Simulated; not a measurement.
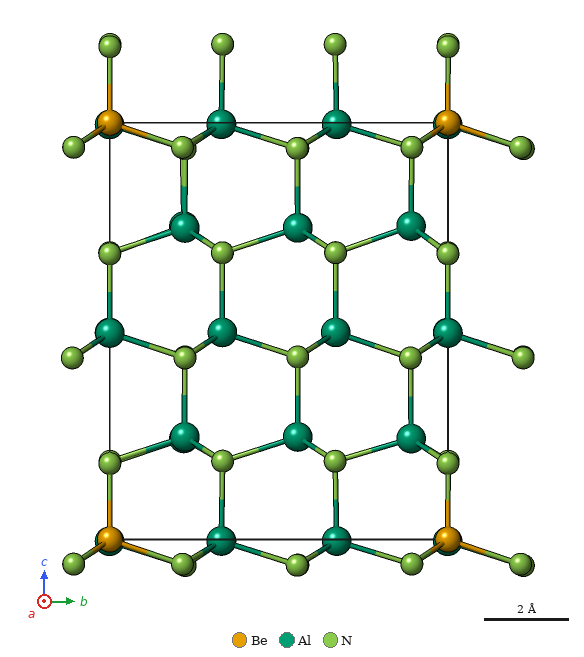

An orthographic ball-and-stick view of the structure, along the a axis. Lines trace the edges of the cell (the run's own, in a reduced setting). Some neighbours outside the box are added.

Lattice parameters: a = 6.22 Å, b = 8.23 Å, c = 9.96 Å, α = 90.00°, β = 90.00°, γ = 100.89°.

Treated as bonds: Al–N up to 2.38 Å, Be–N up to 2.17 Å (cut-off distances).

The composition is BeAl23N24.

### How many neighbours does Al have, and of what kind?

Each Al has four N in a tetrahedral arrangement at about 1.9 Å.

### What surrounds each Be atom?

Each Be has four N in a tetrahedral arrangement at about 1.8 Å.

### Is the bonded network molecular, chain-like, layered or three-dimensional?

The bonds build a three-dimensional framework.

It goes back to a structure as deposited in the Crystallography Open Database, repeated into a supercell with a point defect put in. The atoms were relaxed in a fixed cell with DFT, PBE, plane-wave PAW, scalar-relativistic, frozen cores.

Timing: the run behind this (48 atoms in its input) took 2.2 min on 4 threads of Intel Xeon Platinum 8259CL (Skylake/Cascade Lake), with a peak memory of 2.5 GiB. The host was shared with other jobs. The program was a development build.
